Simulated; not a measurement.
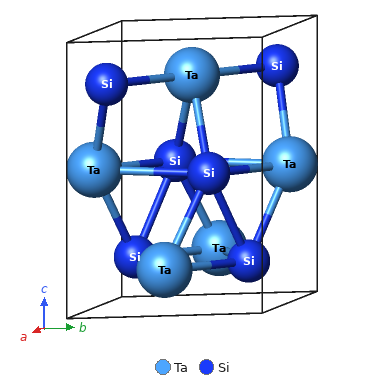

System: TaSi₂, space group P6_222 (No. 180). The picture shows the cell.

Structure:
```
CELL_PARAMETERS angstrom
4.76086 0.00000 0.00000
-2.38043 4.12303 0.00000
0.00000 0.00000 6.55578
ATOMIC_POSITIONS crystal
Ta 0.50000 0.00000 0.50000
Ta 0.50000 0.50000 0.83333
Ta 0.00000 0.50000 0.16667
Si 0.15927 0.31854 0.50000
Si 0.84073 0.15927 0.83333
Si 0.68146 0.84073 0.16667
Si 0.84073 0.68146 0.50000
Si 0.15927 0.84073 0.83333
Si 0.31854 0.15927 0.16667
```

Method: all atoms of one element of a crystal moved along a line, all else fixed, by plane-wave density functional theory with PAW datasets, free energies less that of the undisturbed cell, pressure positive in compression; scalar-relativistic. Level: PBEsol, no spin polarisation.

- wave cutoff: 420 eV
- k mesh: 12×12×6
- occupations: Gaussian
- smearing width: 0.15 eV
- k shift: (0, 0, 0) (mesh steps)
- start: relaxed
- moved element: Ta
- direction: (0, 1, 0) (Cartesian unit vector)

Predict the energy change, force along the direction (sum over moved atoms) and pressure against displacement. The displacement takes the values −0.100, −0.050, 0.000, 0.075 Å.

The energy rises on both sides of the starting structure, which is therefore the lowest of these points. The energy change is 0.1798 eV/cell at displacement −0.100 Å and 0.1010 eV/cell at 0.075 Å; the lowest computed point is at displacement 0.000 Å (0.0000 eV/cell). The force along the direction (sum over moved atoms) falls from 3.61 eV/Å at displacement −0.100 Å to −2.70 eV/Å at 0.075 Å, and changes sign near 0.000 Å. The pressure goes from 0.682 GPa at displacement −0.100 Å to 0.395 GPa at 0.075 Å, not monotonically, with a low of 0.025 GPa at 0.000 Å.

| displacement (Å) | energy change (eV/cell) | force along the direction (sum over moved atoms) (eV/Å) | pressure (GPa) |
| --- | --- | --- | --- |
| −0.100 | 0.1798 | 3.61 | 0.682 |
| −0.050 | 0.0448 | 1.80 | 0.189 |
| 0.000 | 0.0000 | 0.00 | 0.025 |
| 0.075 | 0.1010 | −2.70 | 0.395 |

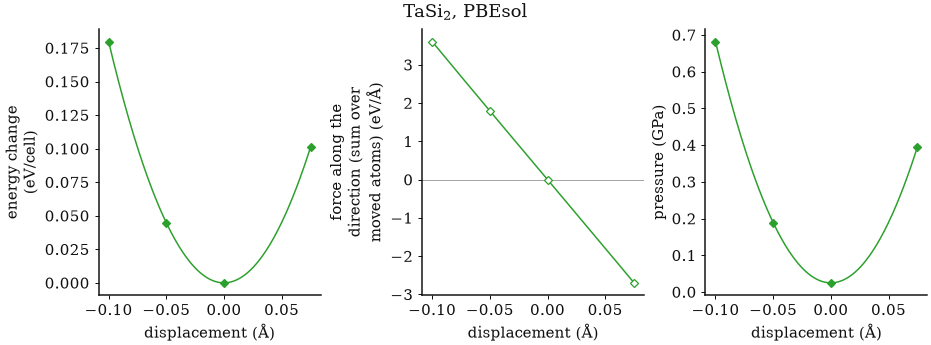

Timing: 4 of the runs behind this (PBEsol single point; inputs of 9 atoms) needed 16 to 77 s of wall time each, on 2 threads of Arm Neoverse V2. Launch command: `dft run input.yaml --threads 2 --pin off --max-ram 5120MiB --backend cpu --events-out ev --progress --plain --runs-dir out`. The hosts were shared, and the program was a development build.
